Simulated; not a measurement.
# Ti$_{5}$Sn$_{3}$: what the electrons do

Space group P6_3/mcm; not relaxed (largest force 0.4 eV/Å).

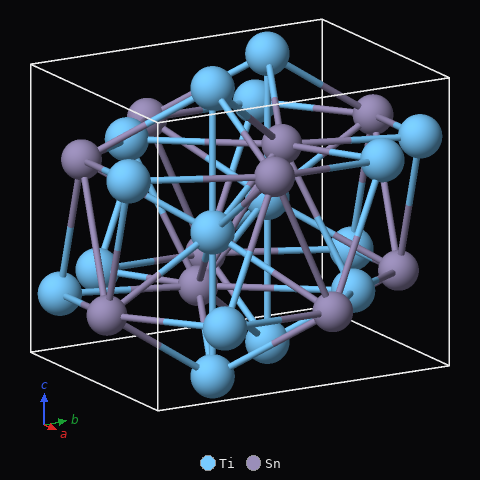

The conventional cell.

Input

```
crystal:
  lattice:
    - [8.049, 0.0, 0.0]
    - [-4.0245, 6.9706384751, 0.0]
    - [0.0, 0.0, 5.454]
  atoms:
    - { symbol: Ti, position: [0.3333333333, 0.6666666667, 0.0] }
    - { symbol: Ti, position: [0.6666666667, 0.3333333333, 0.5] }
    - { symbol: Ti, position: [0.6666666667, 0.3333333333, 0.0] }
    - { symbol: Ti, position: [0.3333333333, 0.6666666667, 0.5] }
    - { symbol: Ti, position: [0.23, 0.0, 0.25] }
    - { symbol: Ti, position: [0.23, 0.23, 0.75] }
    - { symbol: Ti, position: [0.0, 0.23, 0.25] }
    - { symbol: Ti, position: [0.77, 0.0, 0.75] }
    - { symbol: Ti, position: [0.77, 0.77, 0.25] }
    - { symbol: Ti, position: [0.0, 0.77, 0.75] }
    - { symbol: Sn, position: [0.6, 0.0, 0.25] }
    - { symbol: Sn, position: [0.6, 0.6, 0.75] }
    - { symbol: Sn, position: [0.0, 0.6, 0.25] }
    - { symbol: Sn, position: [0.4, 0.0, 0.75] }
    - { symbol: Sn, position: [0.4, 0.4, 0.25] }
    - { symbol: Sn, position: [0.0, 0.4, 0.75] }
basis:
  ecutwfc: 420
  fft_grid_basis: typed
kpoints:
  mp_grid: { grid: [6, 6, 6] }
hamiltonian:
  xc: pbe
  pseudopotentials: { kind: paw }
scf:
  occupations: { method: gaussian, width: 0.05 }
output:
  forces: true
  stress: true
  eigenvalues: true
  bader: true
  write_density: true
  volumetric_format: npy
  elf: true
```

Run with:

```sh
dft run input.yaml --threads 4 --pin off --max-ram 8192MiB --backend cpu --events-out ev --progress --plain --runs-dir out
```

The picture shows the conventional cell (a = 8.05 Å, b = 8.05 Å, c = 5.45 Å, α = 90.00°, β = 90.00°, γ = 120.00°).

All numbers below come from DFT PBE, scalar-relativistic, plane waves, PAW.

Core electrons are frozen (PAW), so the maps are meaningful between the atoms, not at the nuclei.

## 1. Bonding charge

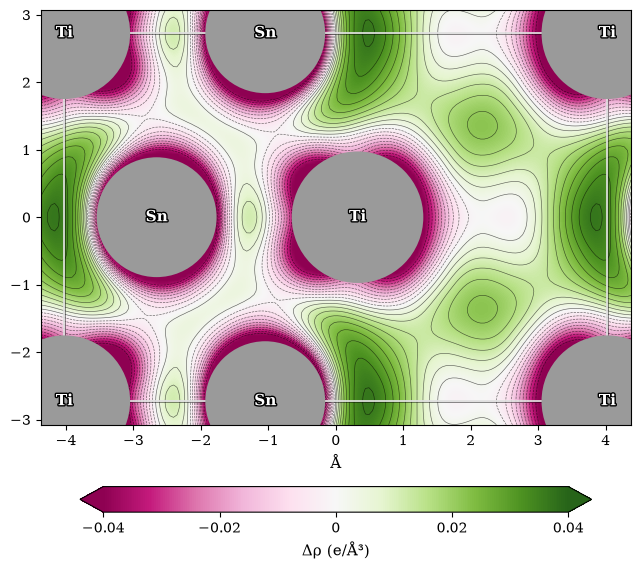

Density of the crystal less the sum of free-atom densities: a map on the (010) plane of the conventional cell, with grey discs over the atomic cores. Cores are masked to 1.0 Å (Ti) and 0.9 Å (Sn).

Where does charge go when the atoms form this crystal?

Ti–Ti (2.73 Å): Δρ is +0.07 e/Å³ at the midpoint (this contact isn't in the plane drawn).
- Sn–Ti (2.80 Å): Δρ is +0.015 e/Å³ at the midpoint (this contact isn't in the plane drawn).
- Sn–Sn (3.17 Å): Δρ is about zero at the midpoint.
- Over the whole cell, outside the masked cores, the largest gain, 0.07 e/Å³, lies 1.1 Å from a titanium nucleus, and the largest loss lies at the edge of the masked cores of Ti and Sn.
- The rearranged charge, half the integral of |Δρ|, is about 0.18 e an atom.
- Bader charges: Ti +0.87 and Sn −1.46 e. Among metals such charges hang on how the charge between the atoms is shared out.

## 2. One group of states

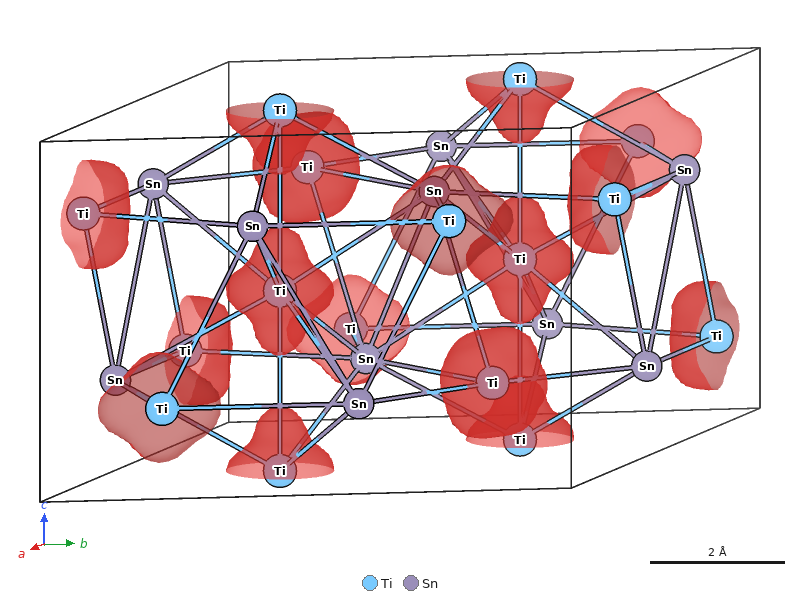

Density of the Kohn–Sham states from −0.25 to +0.25 eV about the Fermi level (the states at the Fermi level), scaled to one electron a cell: red surface at 0.01 1/Å³, in the conventional cell seen slightly off an axis.

Which atoms and orbitals make up these states?

Projected on a minimal set of atomic orbitals (Löwdin), they are Ti 3d (95 %).
- In space (atomic cells sized by Bader volumes) the density divides as Ti about 85 % and Sn about 15 %.
- It nearly vanishes midway along the shortest Sn–Ti contact.

## 3. Taking out a sublattice

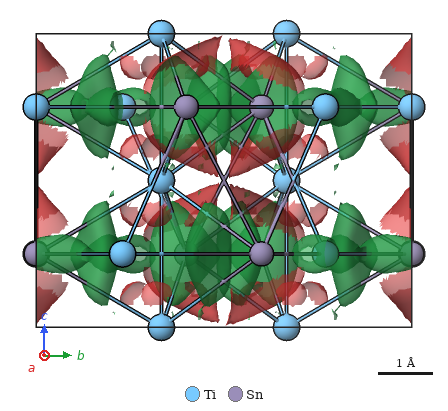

*Density of the crystal less the densities of its Sn sublattice and of the rest (Ti), each computed alone with the atoms in place (the rest with spin, the Sn sublattice without): green surfaces at +0.04 and red ones at −0.04 e/Å³, in the conventional cell seen along the a axis (the regions close to the nuclei are left out). Cores are masked to 1.0 Å (Ti) and 0.9 Å (Sn).*

How does charge move when the Sn sublattice is put in?

Over the whole cell, outside the masked cores, the largest gain, 0.06 e/Å³, lies 1.2 Å from a tin nucleus and 1.8 Å from a titanium one, and the largest loss lies at the edge of the masked cores of Ti and Sn.
About 0.5 e is rearranged for each Sn atom.
By Bader's partition Sn carries −1.46 e, so it takes electrons from the rest. Among metals such charges hang on how the charge between the atoms is shared out.

What is E(crystal) − E(Sn sublattice) − E(rest) for each Sn atom?

E(crystal) − E(Sn sublattice) − E(rest) is −4.1 eV for each Sn atom (negative: bound). The references are the frozen sublattices, not the elements, so this isn't a formation energy. A moment in a sublattice run without spin would make it less negative.

Run times: 96 s (base cell), 68 s (state densities), 2.1 min (the rest) and 28 s (sublattice Sn), on 4 threads of Arm Neoverse N1, on a shared host.
